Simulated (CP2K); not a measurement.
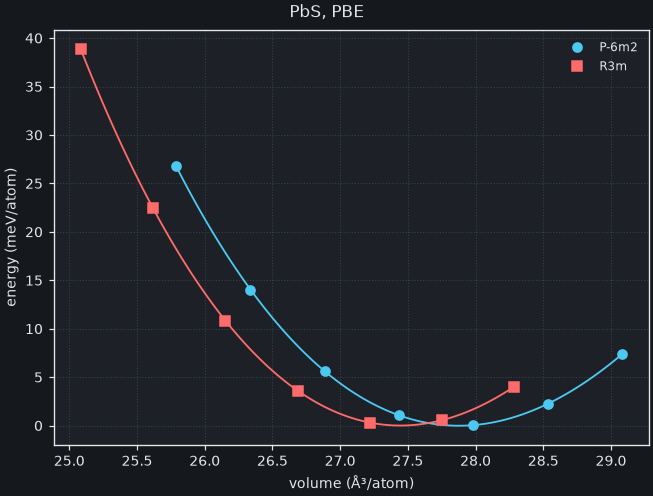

Caption: Energy against volume, with one curve for each structure, for PbS. Each energy curve has its own zero, so the curves don't rank the structures.

Settings that differ: P-6m2: k mesh 8×8×7; R3m: k mesh 8×8×8.

The fitted equilibrium volumes, smallest first, are R3m 27.444, P-6m2 27.875 Å³/atom. The fitted bulk moduli, smallest first, are P-6m2 48.5, R3m 52.6 GPa.

How it was computed, with CP2K 2026.2: DFT in Gaussian orbitals with a plane-wave density, no spin polarisation; energies at scaled volumes of the given cell, shape and fractions fixed, counted from the fit's minimum, third-order Birch-Murnaghan fit. Level: PBE.

occupations Fermi–Dirac; smearing width 0.05 eV; potentials GTH PBE with UZH TZVP basis; density cutoff 6123 eV.

Note: spin-orbit coupling left out, heavy elements; the atomic fractions, and in a volume scan the shape, are frozen while scaling, which makes layered, chain and framework solids too stiff.

Timing: of two timed runs behind this (PBE equation of state; inputs of 2 atoms), the shorter took 90 s of wall time and the longer 1.7 min, on one thread of Arm Neoverse V1 or Intel Xeon Platinum 8488C (Sapphire Rapids). The hosts were shared with other jobs.
